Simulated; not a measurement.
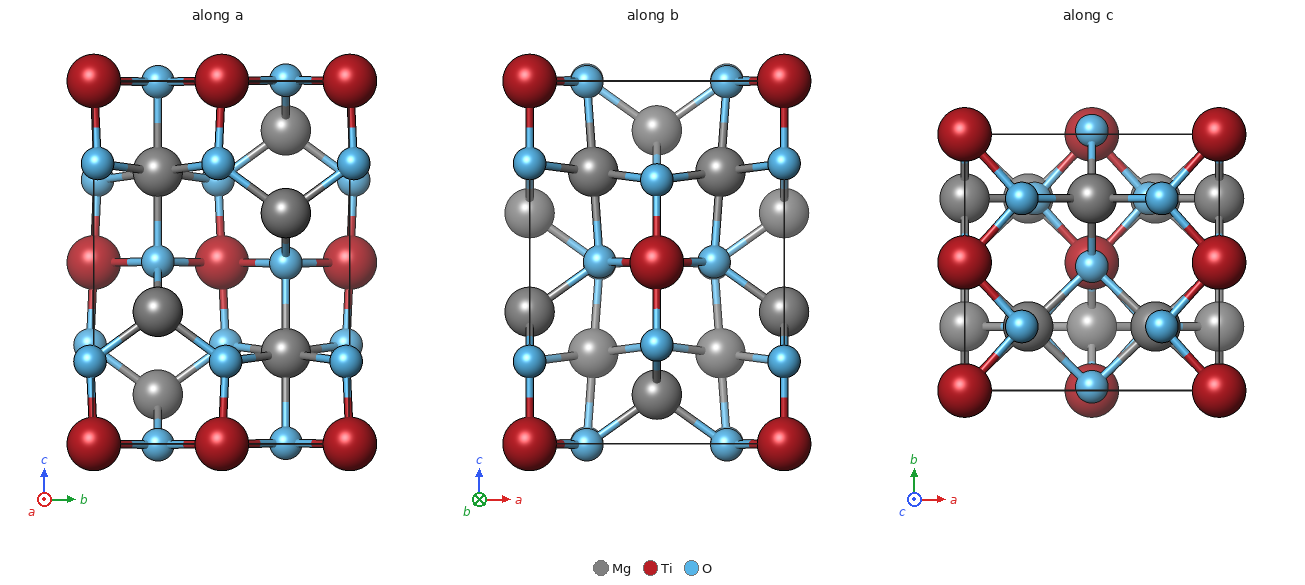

Drawn in the ball-and-stick manner and seen along the a axis, along the b axis and along the c axis. The parallelepiped is the conventional unit cell.

Cell constants: a = 5.93 Å, b = 5.97 Å, c = 8.46 Å, α = 90.00°, β = 90.00°, γ = 90.00°.

Bond cut-offs: Mg–O up to 2.53 Å, O–Ti up to 2.47 Å (cut-off distances).

The composition is Mg$_{2}$TiO$_{4}$.

Q: State the lattice type.

A: Body-centred orthorhombic.

Q: Which atoms are bonded to Ti?

A: Six O in an octahedral arrangement at about 1.9 to 2.0 Å. Some metal-metal contacts may not be counted.

Q: Describe the connectivity.

A: The bonds build a three-dimensional framework.

Origin of the cell: a structure listed in the Materials Project. Earlier steps of the study, as a rule a relaxation of our own, may have changed the cell and positions, so they can lie some per cent off the listed ones. A calculation with the program used it as input.

Time and hardware: the r2SCAN single point behind this (14 atoms in its input) took 10 s on one NVIDIA H100 GPU, with 2 threads of AMD EPYC 7R13 (Zen 3). The host was shared with other jobs. The program was a development build.
